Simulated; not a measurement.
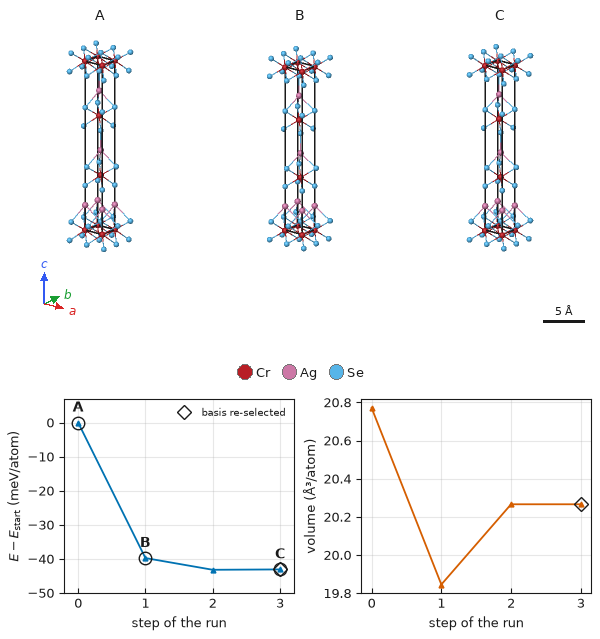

Frames of a relaxation of solid CrAgSe2 (set up in R3m) (coarse preliminary run), marked on the history of the run. Style: ball-and-stick. Shown: the conventional cell (3 times the calculation's cell), slightly off an axis. Lengths and directions refer to the drawn axes.

Computed with an electronic-structure code, DFT PBEsol, scalar-relativistic, plane waves, PAW.

The input:
```yaml
crystal:
  lattice:
    - [1.8409988013, 1.0629011535, 7.07667]
    - [-1.8409988013, 1.0629011535, 7.07667]
    - [0.0, -2.125802307, 7.07667]
  atoms:
    - { symbol: Cr, position: [0.0, 0.0, 0.0], spin: 3.01 }
    - { symbol: Ag, position: [0.148, 0.148, 0.148] }
    - { symbol: Se, position: [0.264, 0.264, 0.264] }
    - { symbol: Se, position: [0.725, 0.725, 0.725] }
basis:
  ecutwfc: 420
kpoints:
  mp_grid: { grid: [6, 6, 6] }
hamiltonian:
  xc: pbesol
scf:
  occupations: { method: gaussian, width: 0.1 }
output:
  forces: true
  stress: true
  eigenvalues: true
  populations: true
magnetization:
  spin_polarized: true
relax:
  adjacent_minimum: "off"
  f_tol: 0.05
  max_steps: 80
  cell: { stress_tol: 0.5 }
```

Command:
```bash
dft run input.yaml --threads 1 --pin off --max-ram 2560MiB --backend cpu --events-out ev --progress --plain --runs-dir out
```

Question: What happens along the run?

Answer: After 2 accepted moves (3 points after the start) the energy has fallen by 43.1 meV per atom. The largest force component goes from 1.5 to 0.031 eV/Å. Pressure: −1.76 GPa at the start and −0.17 GPa at the end. At 1 point the geometry stayed and the basis and grid were re-selected for the new cell (energy shift of 0.1 meV per atom at most each time). Se4 moves most relative to the cell: 0.093 Å along +c. By element the largest moves are Se 0.093 Å, Cr 0.090 Å, Ag 0.050 Å. The drawn cell changes as follows: a = b 3.682 → 3.681 Å (0.0 %), c 21.230 → 20.725 Å (−2.4 %); the volume changes by −2.4 %. Near-neighbour distances that change, for instance: Ag2–Se4 2.854 → 2.731 Å, Cr1–Se3 2.586 → 2.491 Å, Cr1–Se4 2.460 → 2.541 Å, Ag2–Se3 2.463 → 2.502 Å. Bond angles that change, for instance: Cr1–Se3–Cr1 90.8° → 95.3°, Se3–Cr1–Se3 90.8° → 95.3°, Se4–Ag2–Se4 80.4° → 84.8°. The space group stays R3m (No. 160). Cost: 110 s on 1 thread of Arm Neoverse V1, on a shared host, peak memory 0.45 GiB. Energy changes below include the shifts from bases selected anew. From step 0 to 1: Cr1 moves most (0.07 Å), volume −4.5 %, energy −39.7 meV per atom. From step 1 to 3: Se4 moves most (0.02 Å), volume +2.1 %, energy −3.3 meV per atom.

```json
{"step": "0", "E − E(0), meV/atom": "0.00", "largest force component, eV/Å": "1.5347", "pressure, GPa": "-1.76", "volume, Å³/atom": "20.771", "note": ""}
{"step": "1", "E − E(0), meV/atom": "-39.75", "largest force component, eV/Å": "0.3142", "pressure, GPa": "1.89", "volume, Å³/atom": "19.846", "note": ""}
{"step": "2", "E − E(0), meV/atom": "-43.18", "largest force component, eV/Å": "0.0309", "pressure, GPa": "-0.17", "volume, Å³/atom": "20.266", "note": ""}
{"step": "3", "E − E(0), meV/atom": "-43.08", "largest force component, eV/Å": "0.0308", "pressure, GPa": "-0.17", "volume, Å³/atom": "20.266", "note": "same geometry, new basis"}
```
